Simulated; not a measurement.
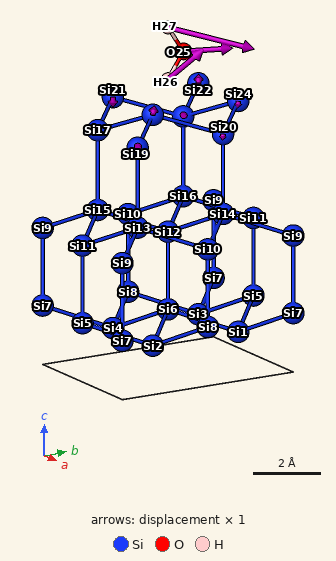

This is a constrained relaxation of a slab of composition Si₂₄H₂O (cut from the Fd-3m phase). The starting structure is drawn; purple arrows show the displacements, at their true length.

The picture is a ball-and-stick view of the cell of the calculation, outlined in the plane, without the vacuum (origin shifted), seen slightly off an axis.

Case: 1 H2O a cell, upright, over a hollow Si-Si site. The slab is the (1 1 1) face of Si with H2O on it. 12 atoms are held fixed.

Computed with DFT PBE+D3(BJ), scalar-relativistic, plane waves, PAW. Set-up: plane-wave cutoff 420 eV; k-point mesh 3 × 3 × 1; occupations gaussian; smearing width 0.05 eV; no spin polarisation; dipole correction; atoms relaxed in a fixed cell; force threshold 0.04 eV/Å; at most 100 steps.

Question: Atoms of which element are displaced furthest, and by how much?

Answer: Hydrogen: up to 2.74 Å, against 1.53 Å for oxygen.

Question: What did the optimiser do to the structure, and how much energy did it gain?

Answer: Over 19 accepted moves (20 points after the start) the energy falls by 1.440 eV per cell of the calculation. The largest force component left free by the constraints goes from 1.4 to 0.012 eV/Å. The line search rejected the trial step at point 18 of the run, counted from 0. The atom that moves furthest is an H atom (2.74 Å at 78° to the normal (−c side)). Largest moves by element: H 2.74 Å, O 1.53 Å, Si 0.35 Å. The cell stays as it was. Among the contacts that change: O–Si 2.271 → 1.982 Å, Si–Si 2.415 → 2.327 Å, Si–Si 2.316 → 2.369 Å, Si–Si 2.340 → 2.300 Å. Bond angles that change, for instance: Si–Si–Si 107.2° → 93.7°, Si–Si–Si 111.7° → 99.3°, Si–Si–Si 107.2° → 119.3°. The run took 16 min on 2 threads of Arm Neoverse V1, with other jobs on the host, peak memory 1.7 GiB.

Limits of the set-up: the periodic images lie only 7.7 Å apart, so the values are limited by the cell's size.
